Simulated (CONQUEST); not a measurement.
# Energy of ZrC along an even scaling of the cell

System: ZrC (4 atoms in the cell).
Method: Kohn-Sham DFT of a periodic cell, PBE, PseudoDojo NC PBE, no spin polarisation (CONQUEST 1.3).

The 7 runs differ only in the geometry, by an even scaling of the cell at fixed fractional positions. The structure derives from an entry of the Crystallography Open Database.

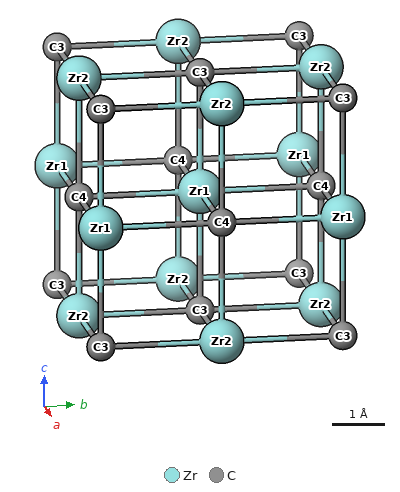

Figure 1. The structure of run 4 (ball-and-stick view of the cell 2 times as large as that of the calculation, set on its symmetry axes, seen slightly off an axis; atoms are numbered from 1 in the order of the input). An atom can appear more than once, as a periodic image.

## Input of run 4
```
IO.Title ZrC
IO.Coordinates coords.dat
IO.FractionalAtomicCoords T
IO.Iprint 2
IO.Iprint_init 1
General.NumberOfSpecies 2
General.PseudopotentialType hamann
AtomMove.TypeOfRun static
AtomMove.FullStress T
Grid.PointsAlongX 32
Grid.PointsAlongY 32
Grid.PointsAlongZ 48
DM.SolutionMethod diagon
Diag.MPMesh T
Diag.GammaCentred T
Diag.MPMeshX 8
Diag.MPMeshY 8
Diag.MPMeshZ 6
Diag.kT 0.00183747
minE.SCTolerance 1e-6
SC.MaxIters 100
IO.AtomChargeOutput T
%block ChemicalSpeciesLabel
1 91.220 Zr
2 12.010 C
%endblock
```

Command:
```bash
OMP_NUM_THREADS=1 Conquest
```

Lattice vectors (Å) and fractional positions of run 4:
```
   3.344615    0.000000    0.000000
   0.000000    3.344615    0.000000
   0.000000    0.000000    4.730000
Zr  0.000000  0.000000  0.500000
Zr  0.500000  0.500000  0.000000
C   0.000000  0.000000  0.000000
C   0.500000  0.500000  0.500000
```

Run 2 has the same physical settings and fractional positions; its lattice vectors (Å) are:
```
   3.299412    0.000000    0.000000
   0.000000    3.299412    0.000000
   0.000000    0.000000    4.666073
```

## Results, with one run withheld

| run | volume per atom (Å³) | free energy per atom, from the lowest run given (meV) | pressure (GPa) |
| --- | --- | --- | --- |
| 1 | 12.434 | 28.49 | 13.99 |
| 2 | 12.699 | ? | ? |
| 3 | 12.963 | 1.32 | 3.18 |
| 4 | 13.228 | 0.00 | −1.59 |
| 5 | 13.493 | 6.09 | −5.70 |
| 6 | 13.757 | 18.27 | −9.04 |
| 7 | 14.022 | 35.83 | −12.57 |

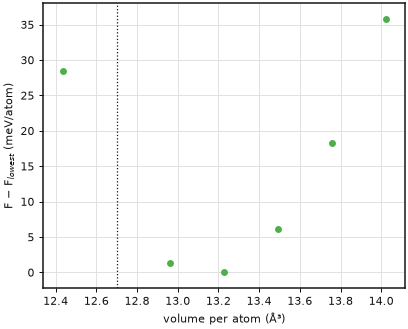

Figure 2. Free energy per atom of the runs given; the dotted line marks run 2.

What should run 2 give?

A cubic polynomial in V^(−2/3) (the Birch–Murnaghan form), fitted to the 6 runs given, misses them by at most 0.12 meV per atom. With x = V^(−2/3) − 0.17815 Å⁻², it reads F = 1.0621 − 1871.7 x + 6.224e+05 x² + 2.1722e+06 x³ (meV per atom). At run 2 it gives 10.32 meV per atom, and the run itself gives 10.24. The slope of the fit gives a pressure −dF/dV of 8.13 GPa there, and the run prints 8.04 GPa. The two needn't agree exactly: the fit is approximate, and the printed stress carries an error of its own. The fit has its minimum at 13.134 Å³ per atom, where V d²F/dV² gives 221 GPa: the bulk modulus at this level, since symmetry fixes the shape and the positions.

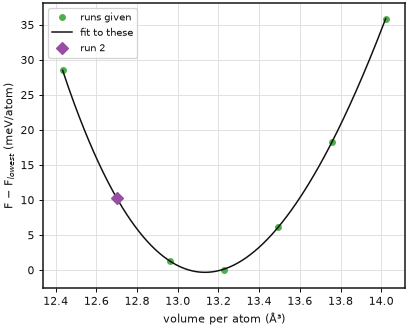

Figure 3. The fit and the withheld run.

## Some lines of the output (run 2)
```
[...]
          DFT Total Energy                 :      -113.382349983737782 Ha
          Free Energy (E-TS)               :      -113.382889224924540 Ha
          DFT Total Energy                 :      -113.382599113944309 Ha
          Free Energy (E-TS)               :      -113.382825178354281 Ha
          DFT Total Energy                 :      -113.382649958759529 Ha
          Free Energy (E-TS)               :      -113.382808495907597 Ha
          DFT Total Energy                 :      -113.382657407136435 Ha
          Free Energy (E-TS)               :      -113.382808474433659 Ha
          DFT Total Energy                 :      -113.382657465134500 Ha
          Free Energy (E-TS)               :      -113.382808120658623 Ha
          DFT Total Energy                 :      -113.382657116769479 Ha
      | Free Energy as E-TS      =      -113.382808120658623 Ha
      |* DFT total energy        =      -113.382657116769479 Ha
    force: Average pressure:      8.04463739 GPa
```

Notes: With a small basis of atomic orbitals these values can differ much from converged plane-wave results.

Time and hardware: 7 timed runs behind this (PBE equation of state) needed 91 s to 1.9 min of wall time each (median 1.8 min), on one thread of Intel Xeon 6975P-C (Granite Rapids). The hosts were shared with other jobs, which can slow a run.
